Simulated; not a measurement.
**Geometry relaxation of MgO (part 2 of 3)**

Continued. System: MgO (interface cell, 24 atoms in the cell). Method: DFT PBEsol, scalar-relativistic, plane waves, PAW, no spin polarisation; cutoff 420 eV, 12×12×1 k-mesh, Gaussian smearing of 0.05 eV. The structure derives from an entry of the Crystallography Open Database. It belongs to a series of runs on one base structure; here: symmetric tilt boundary Sigma 3 (1 1 1), mirror on a plane, shift [0, 0].

Geometry of the input (Å; fractional positions):
```
2.9799  0.0000  0.0000
-1.4900  2.5807  0.0000
0.0000  0.0000  29.1972
Mg 0.0000  0.0000  0.0000
O  0.0000  0.0000  0.1250
Mg 0.3333  0.6667  0.0833
O  0.6667  0.3333  0.0417
Mg 0.6667  0.3333  0.1667
O  0.3333  0.6667  0.2083
Mg 1.0000  1.0000  0.2500
O  1.0000  0.0000  0.3750
Mg 0.3333  0.6667  0.3333
O  0.6667  0.3333  0.2917
Mg 0.6667  0.3333  0.4167
O  0.3333  0.6667  0.4583
O  0.0000  0.0000  0.8750
Mg 0.3333  0.6667  0.9167
O  0.6667  0.3333  0.9583
Mg 0.6667  0.3333  0.8333
O  0.3333  0.6667  0.7917
Mg 1.0000  1.0000  0.7500
O  1.0000  0.0000  0.6250
Mg 0.3333  0.6667  0.6667
O  0.6667  0.3333  0.7083
Mg 0.6667  0.3333  0.5833
O  0.3333  0.6667  0.5417
Mg 1.0000  1.0000  0.5000
```

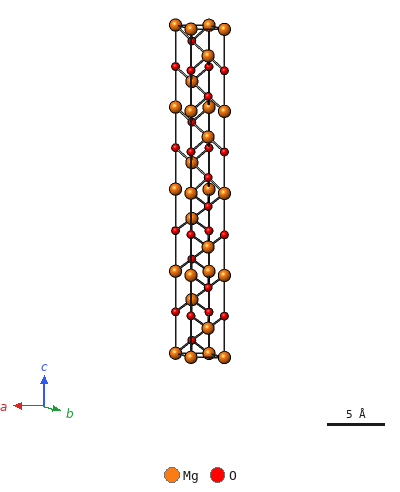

**Figure 1.** The geometry at step 7 of the log (ball-and-stick view of the cell of the calculation, seen at an oblique angle).

### What the program printed, continued
```
SCF iter   1: F=—  HF=-29709.493058 eV  |F-HF|=—  |Δ(HF+E_count)|=         —  Δρ=2.05e-5  dr2=3.91e-8  ethr=2.13e-8  ⟨swp⟩=3.9  Hψ=15947  notcnv=0  defer=1
preconditioner: auto → Resta (q_TF=auto, 2.653 Å⁻¹)  ε∞=3.4  [insulator: Δε(μ)=4.118 eV  Ē_g=15.595 eV  σ=0.050 eV  W_gap=1.00  n_scr=78 (ndim 8)  ℏωp=24.2 eV  f_vac=0.000  D(μ)=0.00/eV (n_scr^D=0)  ε∞_Penn≈3.4]
SCF iter   2: F=—  HF=-29709.492918 eV  |F-HF|=—  |Δ(HF+E_count)|=   1.40e-4  Δρ=1.03e-5  dr2=8.90e-9  ethr=2.04e-11  ⟨swp⟩=2.9  Hψ=4222  notcnv=0  defer=1
iter 3 did not close the SCF: its close was put off for the readings that it lacked (scf_convergence_deferred on its scf_iter line)
SCF iter   3: F=-29709.492918 eV  HF=-29709.492918 eV  |F-HF|=2.04e-8  |Δ(HF+E_count)|=   4.95e-7  Δρ=2.09e-6  dr2=5.05e-10  ethr=4.64e-12  ⟨swp⟩=2.5  Hψ=2976  notcnv=0  defer=1
iter 4 did not close the SCF: its close was put off for the readings that it lacked (scf_convergence_deferred on its scf_iter line)
SCF iter   4: F=-29709.492918 eV  HF=-29709.492918 eV  |F-HF|=2.55e-11  |Δ(HF+E_count)|=   2.05e-8  Δρ=1.42e-7  dr2=5.48e-11  ethr=1.00e-12  ⟨swp⟩=1.0  Hψ=2261  notcnv=0  defer=1
iter 5 did not close the SCF: its close was put off for the readings that it lacked (scf_convergence_deferred on its scf_iter line)
SCF iter   5: F=-29709.492918 eV  HF=-29709.492918 eV  |F-HF|=7.28e-12  |Δ(HF+E_count)|=  3.64e-12  Δρ=4.47e-8  dr2=1.37e-11  ethr=1.00e-12  ⟨swp⟩=1.0  Hψ=2261  notcnv=0  defer=1
iter 6 did not close the SCF: its close was put off for the readings that it lacked (scf_convergence_deferred on its scf_iter line)
SCF iter   6: F=-29709.492918 eV  HF=-29709.492918 eV  |F-HF|=3.64e-12  |Δ(HF+E_count)|=  3.64e-12  Δρ=2.64e-8  dr2=8.65e-13  ethr=1.00e-12  ⟨swp⟩=1.0  Hψ=2261  notcnv=0  defer=1
SCF iter   7: F=-29709.492918 eV  HF=-29709.492918 eV  |F-HF|=0.00e0  |Δ(HF+E_count)|=  3.64e-12  Δρ=1.06e-8  dr2=1.40e-13  ethr=1.00e-12  ⟨swp⟩=4.8  Hψ=8730  notcnv=0
SCF 7 converged in 7 iterations: F = -29709.492918 eV  dr2 = 1.40e-13
relax step   7: F+E_penalty+E_count = -29709.49291828 eV  Δ(F+E_penalty+E_count) = -6.461e-4 eV  max|allowed force component| = 1.554e-4 eV/Å  Δτ_max = 0.0000 Å  P = -0.708 GPa  Ω = 226.878 Å³  fix = [a, b, alpha, beta, gamma]  reactions: a -1.068, b -1.068 GPa  stress off target by 1.20e-2 GPa on what of the cell is left free  SCF on the basis re-selected at this cell (its energy is not comparable with the rows above)  (7 SCF iters)
```

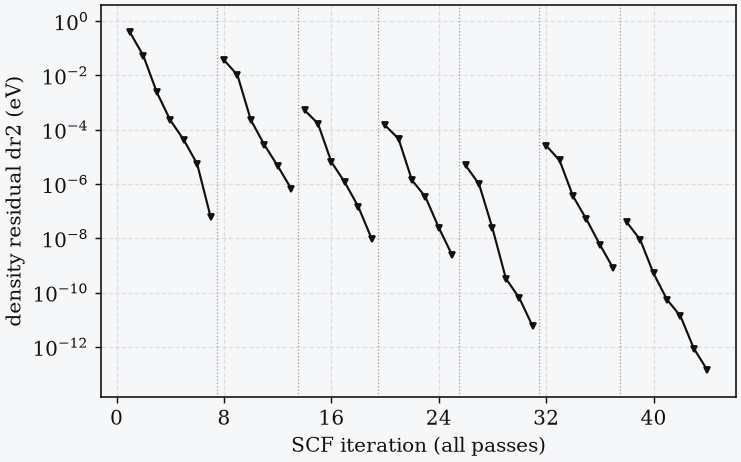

**Figure 2.** Convergence of the self-consistent field: density residual dr2 against the SCF iteration. The dotted lines part the SCF passes of the relaxation: geometry steps, rejected trials and re-solves on a re-selected basis. The 7 passes take 6 to 7 iterations each, 44 in all.

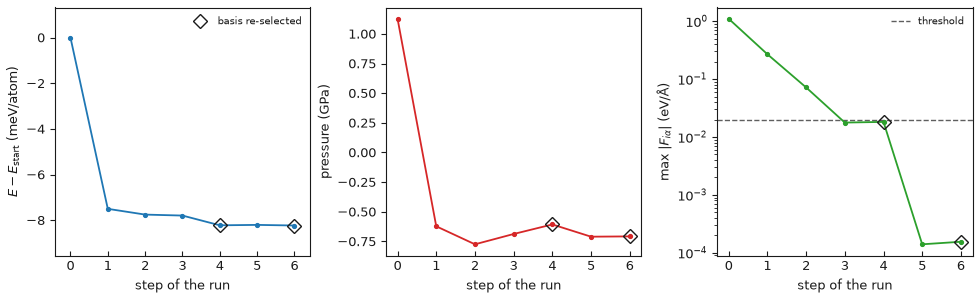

**Figure 3.** Progress of the relaxation, step by step (the first geometry is step 0 here and step 1 in the log).

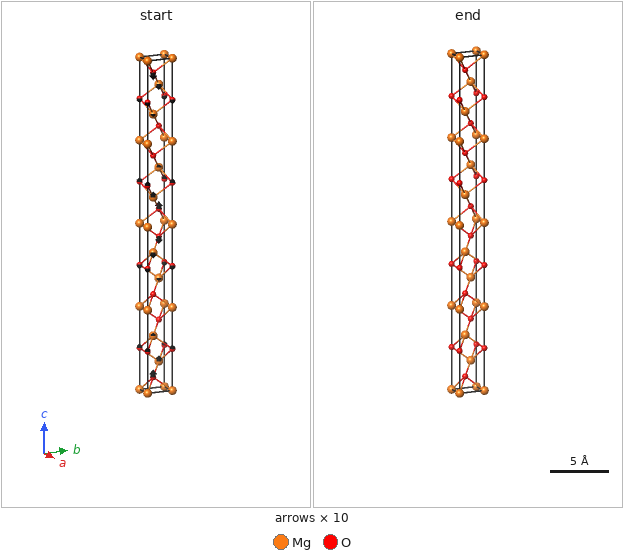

**Figure 4.** Before (left) and after (right) the relaxation, at one scale (ball-and-stick view of the cell of the calculation, seen slightly off an axis). The black arrows give the displacements (without the part carried along by the change of the cell), magnified 10 times. The energy falls by 8.2 meV per atom in 4 geometry steps. The largest force component goes from 1.1 to 0.00015 eV/Å. Pressure: 1.13 GPa at the start and −0.71 GPa at the end. The largest moves relative to the cell, 0.068 Å, are those of O4, O12, O15 and O23. Largest moves by element: O 0.068 Å, Mg 0.051 Å. The volume changes by +1.0 %, with a = b stay at 2.980 Å, c 29.197 → 29.502 Å (+1.0 %). Distances before and after: Mg1–O15 2.107 → 2.155 Å. Among the angles that change: O4–Mg1–O15 70.5° → 74.0°, O4–Mg1–O4 90.0° → 87.5°, Mg1–O4–Mg1 90.0° → 87.5°. The energy change given includes the shifts at the re-selections in mid-walk, which come without any move. A last SCF at the same geometry on a re-selected plane-wave basis shifts the energy by next to nothing (0.0 meV per atom). (Atoms are counted from 1 in the order of the input.)

```
basis re-selected at this cell: Δ(F+E_penalty+E_count) = -6.461e-4 eV, ΔP = +0.002 GPa vs the last step (what re-selecting the basis moved, of the pressure what is left beyond the Pulay correction that the steps carried, after the strain that the cell walked since its last selection, with what the two solves' SCF thresholds leave and, on support functions, any second-order correction that the steps lacked; it is no measure of the basis error at this ecutwfc). This SCF's stress stands 1.20e-2 GPa from its target on what of the cell is left free (relax.cell.stress_tol is 1.00e-1 GPa) and its largest allowed force component is 1.55e-4 eV/Å (relax.f_tol is 2.00e-2 eV/Å): within both
SCF converged after 7 iterations
Free energy (F): -29709.492918 eV
Harris-Foulkes:  -29709.492918 eV  (|F-HF|=0.00e0)
Internal energy: -29709.492918 eV  (E = F + TS)
E sigma→0 (E₀):  -29709.492918 eV
Fermi energy:    10.030902 eV
--- Per-component energies (eV) ---
  E_band       = -3531.322998
  E_kinetic    = 3056.907172
  E_local      = -19352.786134  (includes V_loc(G=0)·N_el)
  E_nonlocal   = 1724.974966
  E_hartree    = 6690.513869
  E_xc         = -1245.883941
  E_vxc        = -1605.286702  (∫ρ·V_xc dr)
  E_paw        = -5197.323030  (= ΣΔE_a)
  E_vpaw       = -736.190085  (= ΣTr[D̂ρ^β])
  E_aug_tail   = 0.030033  (compensation charges beyond the density's cutoff)
  E_ewald      = -15387.055655
  E_core_change = 1.129802  (= ΣΔE_core)
  E_smearing   = -0.000000  (= −TS)
  E_closure    = -0.000000  (closes the sum)
  Σ components = -29709.492918   (vs F -29709.492918, Δ=0.00e0)
--- Forces (eV/Å), atoms counted from 1 ---
  atom   1  Mg    -0.00000000     0.00000000    -0.00000000
  atom   2  O      0.00000000     0.00000000    -0.00002687
  atom   3  Mg     0.00000000     0.00000000     0.00013475
  atom   4  O      0.00000000    -0.00000000    -0.00015545
  atom   5  Mg    -0.00000000     0.00000000     0.00012943
  atom   6  O      0.00000000    -0.00000000    -0.00012380
  atom   7  Mg     0.00000000     0.00000000    -0.00000000
  atom   8  O     -0.00000000    -0.00000000     0.00002687
  atom   9  Mg     0.00000000    -0.00000000    -0.00012943
  atom  10  O     -0.00000000     0.00000000     0.00012380
  atom  11  Mg    -0.00000000     0.00000000    -0.00013475
  atom  12  O     -0.00000000     0.00000000     0.00015545
  atom  13  O      0.00000000     0.00000000     0.00002687
  atom  14  Mg    -0.00000000     0.00000000    -0.00013475
  atom  15  O     -0.00000000    -0.00000000     0.00015545
  atom  16  Mg    -0.00000000     0.00000000    -0.00012943
  atom  17  O      0.00000000    -0.00000000     0.00012380
  atom  18  Mg    -0.00000000    -0.00000000     0.00000000
  atom  19  O      0.00000000    -0.00000000    -0.00002687
  atom  20  Mg     0.00000000    -0.00000000     0.00012943
  atom  21  O     -0.00000000     0.00000000    -0.00012380
  atom  22  Mg     0.00000000     0.00000000     0.00013475
  atom  23  O     -0.00000000     0.00000000    -0.00015545
  atom  24  Mg     0.00000000     0.00000000     0.00000000
  max |Σ_I F_I| component: 3.60e-17 eV/Å
--- Stress (GPa, compression-positive) ---
       -1.067758      -0.000000       0.000000
       -0.000000      -1.067758      -0.000000
        0.000000      -0.000000       0.012026
  P = ⅓ Tr σ = -0.7078 GPa (-7.078 kbar)
--- Band table (eV; the first three rows and the last of 19) ---
  k-point 0: bands = ["-64.5782", "-64.5782", "-63.9257", "-63.9257", "-63.9257", "-63.9257", "-63.9105", "-63.9105", "-63.9071", "-63.9071", "-63.9042", "-63.9042", "-31.5151", "-31.5151", "-31.5151", "-31.5151", "-31.5063", "-31.5063", "-30.9142", "-30.9138", "-30.9047", "-30.9039", "-30.8831", "-30.8825", "-30.8564", "-30.8561", "-30.8489", "-30.8489", "-30.8489", "-30.8489", "-30.8489", "-30.8489", "-30.8489", "-30.8489", "-30.8349", "-30.8348", "-30.8340", "-30.8340", "-30.8340", "-30.8340", "-30.8307", "-30.8307", "-30.8307", "-30.8307", "-30.8278", "-30.8278", "-30.8278", "-30.8278", "-9.2554", "-9.1893", "-9.1667", "-8.9633", "-8.9574", "-8.6499", "-8.6378", "-8.3129", "-8.2844", "-8.0413", "-8.0031", "-7.9146", "3.1873", "3.3692", "3.5398", "4.1090", "4.2560", "5.1544", "5.2916", "6.3467", "6.4645", "7.2808", "7.2808", "7.3148", "7.3148", "7.3286", "7.3286", "7.4327", "7.4327", "7.4365", "7.4365", "7.4382", "7.5192", "7.5909", "7.5909", "7.5968", "7.5968", "7.7529", "7.7529", "7.7675", "7.7675", "7.8782", "7.8782", "7.8978", "7.8978", "7.9363", "7.9363", "7.9722", "12.0896", "12.2843", "12.9995", "13.4747", "13.9171", "14.5018", "14.8404", "15.2688", "15.4825", "15.6178", "15.8022", "15.8090", "19.0694", "19.1056", "20.2466", "20.2996", "20.3090", "20.3408", "20.8327", "20.8980", "21.7124", "22.0715", "22.8778", "23.2093"]
  k-point 1: bands = ["-64.5778", "-64.5778", "-63.9253", "-63.9253", "-63.9253", "-63.9253", "-63.9100", "-63.9100", "-63.9068", "-63.9068", "-63.9039", "-63.9039", "-31.5192", "-31.5192", "-31.5160", "-31.5160", "-31.5054", "-31.5054", "-30.9123", "-30.9119", "-30.9034", "-30.9027", "-30.8828", "-30.8822", "-30.8586", "-30.8582", "-30.8535", "-30.8535", "-30.8518", "-30.8517", "-30.8500", "-30.8500", "-30.8500", "-30.8500", "-30.8383", "-30.8383", "-30.8366", "-30.8366", "-30.8354", "-30.8354", "-30.8327", "-30.8327", "-30.8316", "-30.8316", "-30.8314", "-30.8314", "-30.8283", "-30.8283", "-9.1881", "-9.1254", "-9.0996", "-8.9049", "-8.8959", "-8.5972", "-8.5887", "-8.2709", "-8.2464", "-8.0090", "-7.9749", "-7.8884", "3.2823", "3.4505", "3.6263", "4.1540", "4.3074", "5.1314", "5.2820", "6.2017", "6.3490", "6.9411", "7.0306", "7.0618", "7.1105", "7.1367", "7.2286", "7.2631", "7.2649", "7.2709", "7.2762", "7.3817", "7.3848", "7.3858", "7.3867", "7.5401", "7.5470", "7.5641", "7.5701", "7.6482", "7.7035", "7.7083", "7.7191", "7.8201", "7.8297", "7.8504", "7.8888", "7.9678", "12.4996", "12.6421", "13.3653", "13.7670", "14.2210", "14.7643", "15.1276", "15.5599", "15.7897", "15.9430", "16.1290", "16.1329", "18.8905", "18.9295", "20.0809", "20.1730", "20.2057", "20.2106", "20.6526", "20.6549", "21.4568", "21.7361", "22.6252", "22.7352"]
  k-point 2: bands = ["-64.5768", "-64.5768", "-63.9242", "-63.9242", "-63.9242", "-63.9242", "-63.9086", "-63.9086", "-63.9057", "-63.9057", "-63.9031", "-63.9031", "-31.5306", "-31.5306", "-31.5186", "-31.5186", "-31.5031", "-31.5031", "-30.9068", "-30.9065", "-30.9000", "-30.8995", "-30.8828", "-30.8824", "-30.8685", "-30.8682", "-30.8655", "-30.8654", "-30.8577", "-30.8577", "-30.8530", "-30.8529", "-30.8529", "-30.8529", "-30.8482", "-30.8482", "-30.8458", "-30.8458", "-30.8402", "-30.8401", "-30.8389", "-30.8389", "-30.8341", "-30.8341", "-30.8340", "-30.8340", "-30.8300", "-30.8300", "-8.9976", "-8.9448", "-8.9090", "-8.7402", "-8.7219", "-8.4514", "-8.4492", "-8.1539", "-8.1417", "-7.9200", "-7.8984", "-7.8175", "3.5546", "3.6777", "3.8697", "4.2589", "4.4293", "4.9966", "5.1832", "5.6771", "5.9021", "6.1036", "6.3542", "6.3665", "6.4463", "6.4473", "6.6437", "6.6584", "6.7991", "6.8899", "7.0401", "7.0909", "7.1266", "7.1383", "7.2467", "7.2481", "7.2575", "7.3794", "7.4053", "7.4147", "7.5711", "7.5898", "7.5984", "7.6998", "7.7235", "7.7615", "7.7672", "7.8903", "13.3575", "13.4194", "14.2015", "14.4464", "14.9368", "15.3514", "15.8089", "16.2239", "16.5270", "16.7275", "16.9106", "16.9456", "18.4534", "18.4998", "19.5994", "19.6244", "19.9513", "19.9523", "20.0704", "20.1871", "20.7704", "20.8523", "21.6910", "21.7315"]
  k-point 18: bands = ["-64.5718", "-64.5718", "-63.9188", "-63.9188", "-63.9188", "-63.9188", "-63.9009", "-63.9009", "-63.9008", "-63.9008", "-63.9008", "-63.9008", "-31.5604", "-31.5604", "-31.5549", "-31.5549", "-31.4923", "-31.4923", "-30.8982", "-30.8981", "-30.8981", "-30.8980", "-30.8980", "-30.8979", "-30.8970", "-30.8968", "-30.8906", "-30.8906", "-30.8905", "-30.8905", "-30.8818", "-30.8817", "-30.8788", "-30.8788", "-30.8787", "-30.8787", "-30.8730", "-30.8730", "-30.8625", "-30.8625", "-30.8624", "-30.8624", "-30.8478", "-30.8478", "-30.8477", "-30.8477", "-30.8465", "-30.8465", "-7.9358", "-7.9358", "-7.6824", "-7.6824", "-7.6824", "-7.6823", "-7.6815", "-7.6815", "-7.6815", "-7.6815", "-7.5109", "-7.5109", "4.3060", "4.3060", "4.3229", "4.4291", "4.4291", "4.4313", "4.4361", "4.4369", "4.4369", "4.6834", "4.6974", "4.6974", "4.8173", "4.8414", "4.8414", "5.1243", "5.1919", "5.1919", "5.2025", "5.2025", "5.2101", "5.4006", "5.5661", "5.5661", "5.9243", "5.9243", "6.6661", "6.7884", "6.8165", "6.8167", "6.8167", "6.8195", "6.8195", "6.9161", "7.5050", "7.5050", "15.4471", "15.4471", "18.1205", "18.2197", "18.2197", "18.2275", "18.2275", "18.2472", "18.2515", "18.3923", "18.6119", "18.6119", "19.1984", "19.1984", "19.3567", "19.3575", "19.8463", "19.8682", "19.8682", "19.8715", "19.8715", "19.8874", "19.9917", "20.0194"]
--- Relaxed structure (5 steps of the walk, 5 accepted, 2 SCFs on fresh bases) ---
  F+E_penalty+E_count = -29709.49291828 eV   max|allowed force component| = 1.554e-4 eV/Å   (the final SCF, on the basis selected at the relaxed cell)
  cell:  # Å, volume = 226.8777 Å³
    - [2.9799310779068446, -2.886747798490303e-11, 0.0]
    - [-1.4899655389284223, 2.580696015008506, 0.0]
    - [0.0, 0.0, 29.501819942732904]
  atoms:
    - { symbol: Mg, position: [-4.870099491700014e-31, -3.436933346245171e-31, -9.28342954643081e-21] }
    - { symbol: O, position: [3.368735024730403e-31, -6.343293415826159e-32, 0.1263051074366819] }
    - { symbol: Mg, position: [0.3333333333333333, 0.6666666666666667, 0.0850737679558175] }
    - { symbol: O, position: [0.6666666666666667, 0.33333333333333337, 0.04396317575835818] }
    - { symbol: Mg, position: [0.6666666666666667, 0.33333333333333337, 0.1675322378898992] }
    - { symbol: O, position: [0.3333333333333333, 0.6666666666666667, 0.20876686616673332] }
    - { symbol: Mg, position: [1.0, 1.0, 0.25] }
    - { symbol: O, position: [0.9999999999999999, -1.6155871338926322e-27, 0.37369489256331806] }
    - { symbol: Mg, position: [0.3333333333333333, 0.6666666666666667, 0.3324677621101007] }
    - { symbol: O, position: [0.6666666666666667, 0.33333333333333337, 0.2912331338332666] }
    - { symbol: Mg, position: [0.6666666666666667, 0.33333333333333337, 0.41492623204418255] }
    - { symbol: O, position: [0.3333333333333333, 0.6666666666666667, 0.4560368242416417] }
    - { symbol: O, position: [8.486064490281081e-32, -3.8009554941976566e-32, 0.873694892563318] }
    - { symbol: Mg, position: [0.3333333333333333, 0.6666666666666667, 0.9149262320441822] }
    - { symbol: O, position: [0.6666666666666667, 0.33333333333333337, 0.9560368242416417] }
    - { symbol: Mg, position: [0.6666666666666667, 0.33333333333333337, 0.8324677621101007] }
    - { symbol: O, position: [0.3333333333333333, 0.6666666666666667, 0.7912331338332664] }
    - { symbol: Mg, position: [1.0, 1.0, 0.7499999999999999] }
    - { symbol: O, position: [0.9999999999999999, -1.6155871338926322e-27, 0.626305107436682] }
    - { symbol: Mg, position: [0.3333333333333333, 0.6666666666666667, 0.6675322378898991] }
    - { symbol: O, position: [0.6666666666666667, 0.33333333333333337, 0.7087668661667333] }
    - { symbol: Mg, position: [0.6666666666666667, 0.33333333333333337, 0.5850737679558176] }
    - { symbol: O, position: [0.3333333333333333, 0.6666666666666667, 0.5439631757583581] }
    - { symbol: Mg, position: [1.0, 1.0, 0.5] }
--- Löwdin populations: 24 sites ---
  site symbol       q [e]
     0     Mg      8.4900
     1      O      7.3752
     2     Mg      8.4742
     3      O      7.3607
     4     Mg      8.4735
     5      O      7.3750
     6     Mg      8.4735
     7      O      7.3752
     8     Mg      8.4735
     9      O      7.3750
    10     Mg      8.4742
    11      O      7.3607
    12      O      7.3752
    13     Mg      8.4742
    14      O      7.3607
    15     Mg      8.4735
    16      O      7.3750
    17     Mg      8.4735
    18      O      7.3752
    19     Mg      8.4735
    20      O      7.3750
    21     Mg      8.4742
    22      O      7.3607
    23     Mg      8.4900
  spilling = 0.009577 (of n_electrons = 192.000000)
```

The PBEsol cell relaxation behind this (24 atoms in its input) took 97 s on 2 threads of AMD EPYC 7R43 (Zen 3), with a peak memory of 0.88 GiB. The command was `dft run input.yaml --threads 2 --pin off --max-ram 5120MiB --backend cpu --events-out ev --progress --plain --runs-dir out`. The host was shared, so the time is rough. The program was a development build.
